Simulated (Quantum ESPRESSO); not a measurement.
## CsI: 7 runs along one coordinate

System: CsI (Pm-3m, 2 atoms in the cell).
Method: Kohn-Sham DFT of a periodic cell, rev-vdW-DF2, PseudoDojo 0.4.1 SR PBE standard, no spin polarisation (Quantum ESPRESSO 7.5).

The 7 runs differ only in the geometry, by an even scaling of the cell at fixed fractional positions. The structure derives from an entry of the Crystallography Open Database.

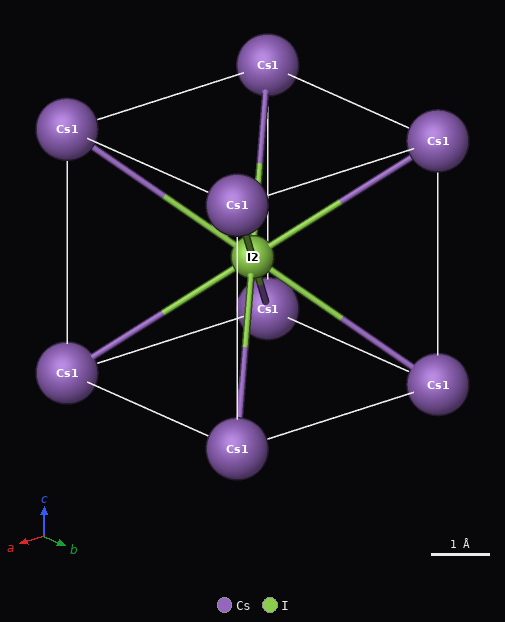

Figure 1. The structure of run 4 (ball-and-stick view of the cell of the calculation, seen at an oblique angle; atoms are numbered from 1 in the order of the input).

### Input of run 4
```
&CONTROL
  calculation = 'scf'
  prefix = 'pwscf'
  outdir = './tmp'
  pseudo_dir = './pseudo'
  tprnfor = .true.
  tstress = .true.
  disk_io = 'nowf'
/
&SYSTEM
  ibrav = 0
  nat = 2
  ntyp = 2
  ecutwfc = 70
  nbnd = 14
  input_dft = 'vdw-df2-b86r'
  occupations = 'smearing'
  smearing = 'fd'
  degauss = 0.00367493
/
&ELECTRONS
  conv_thr = 4d-10
  electron_maxstep = 120
  mixing_beta = 0.5
/
ATOMIC_SPECIES
Cs   132.9055 Cs.upf
I    126.9045 I.upf
CELL_PARAMETERS angstrom
   4.5667000000    0.0000000000    0.0000000000
   0.0000000000    4.5667000000    0.0000000000
   0.0000000000    0.0000000000    4.5667000000
ATOMIC_POSITIONS crystal
Cs     0.0000000000    0.0000000000    0.0000000000
I      0.5000000000    0.5000000000    0.5000000000
K_POINTS automatic
6 6 6 0 0 0
```

Command:
```bash
OMP_NUM_THREADS=1 pw.x -in pw.in > pw.out
```

Lattice vectors (Å) and fractional positions of run 4:
```
   4.566700    0.000000    0.000000
   0.000000    4.566700    0.000000
   0.000000    0.000000    4.566700
Cs  0.000000  0.000000  0.000000
I   0.500000  0.500000  0.500000
```

Run 2 differs from it as follows:
```diff
-   4.5667000000    0.0000000000    0.0000000000
-   0.0000000000    4.5667000000    0.0000000000
-   0.0000000000    0.0000000000    4.5667000000
+   4.5049802719    0.0000000000    0.0000000000
+   0.0000000000    4.5049802719    0.0000000000
+   0.0000000000    0.0000000000    4.5049802719
```

### Results, with one run withheld

| run | volume per atom (Å³) | free energy per atom, from the lowest run given (meV) | pressure (GPa) | gap on the mesh (eV) |
| --- | --- | --- | --- | --- |
| 1 | 44.762 | 3.97 | 0.65 | 3.97 |
| 2 | 45.714 | ? | ? | ? |
| 3 | 46.666 | 0.00 | 0.03 | 3.83 |
| 4 | 47.619 | 0.58 | −0.23 | 3.76 |
| 5 | 48.571 | 2.61 | −0.46 | 3.69 |
| 6 | 49.523 | 5.91 | −0.66 | 3.63 |
| 7 | 50.476 | 10.34 | −0.84 | 3.57 |

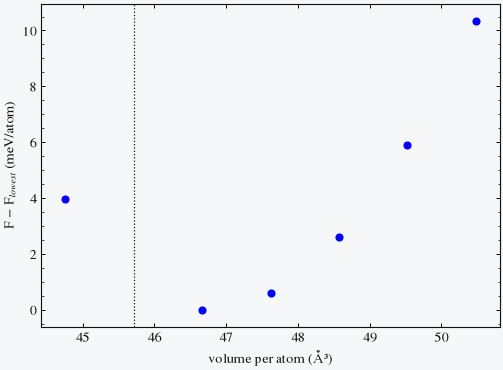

Figure 2. Free energy per atom of the runs given; the dotted line marks run 2.

Estimate the energy of run 2 from the others.

A cubic polynomial in V^(−2/3) (the Birch–Murnaghan form), fitted to the 6 runs given, misses them by under 0.01 meV per atom. With x = V^(−2/3) − 0.07585 Å⁻², it reads F = 0.98379 − 1700.3 x + 7.1818e+05 x² + 5.5442e+06 x³ (meV per atom). At run 2 it gives 1.06 meV per atom, and the run itself gives 1.06. The slope of the fit gives a pressure −dF/dV of 0.33 GPa there, and the run prints 0.32 GPa. The fit has its minimum at 46.786 Å³ per atom, where V d²F/dV² gives 13.3 GPa: the bulk modulus at this level, since symmetry fixes the shape and the positions. The gap on the mesh goes, without turning, from 3.97 eV in run 1 to 3.57 eV in run 7; run 2 has 3.91 eV. These are gaps of this functional on this mesh, which can miss the band edges; they aren't the measured gap.

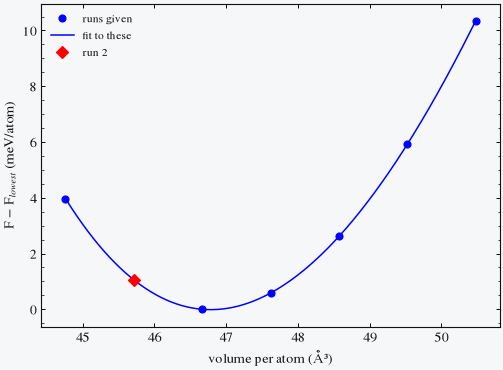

Figure 3. The fit and the withheld run.

### Some lines of the output (run 2)
```
[...]
     unit-cell volume          =     616.9860 (a.u.)^3
     number of k points=    20  Fermi-Dirac smearing, width (Ry)=  0.0037
     total energy              =     -72.89699743 Ry
     total energy              =     -72.90216923 Ry
     total energy              =     -72.90238569 Ry
     total energy              =     -72.90243110 Ry
     total energy              =     -72.90244257 Ry
     total energy              =     -72.90244289 Ry
     total energy              =     -72.90244294 Ry
     the Fermi energy is     5.9212 ev
!    total energy              =     -72.90244294 Ry
     The total energy is F=E-TS. E is the sum of the following terms:
     Computing stress (Cartesian axis) and pressure
          total   stress  (Ry/bohr**3)                   (kbar)     P=        3.23
```

Notes: Also noted for this run: potentials made for another functional. Points of doubt noted for this run: potentials made for another functional.

Run times: 7 timed runs behind this (rev-vdW-DF2 single point; inputs of 2 atoms) took 2.1 to 2.9 min of wall time each (median 2.3 min), on one thread of Intel Xeon at 2.7 GHz. The hosts were shared with other jobs, which can slow a run.
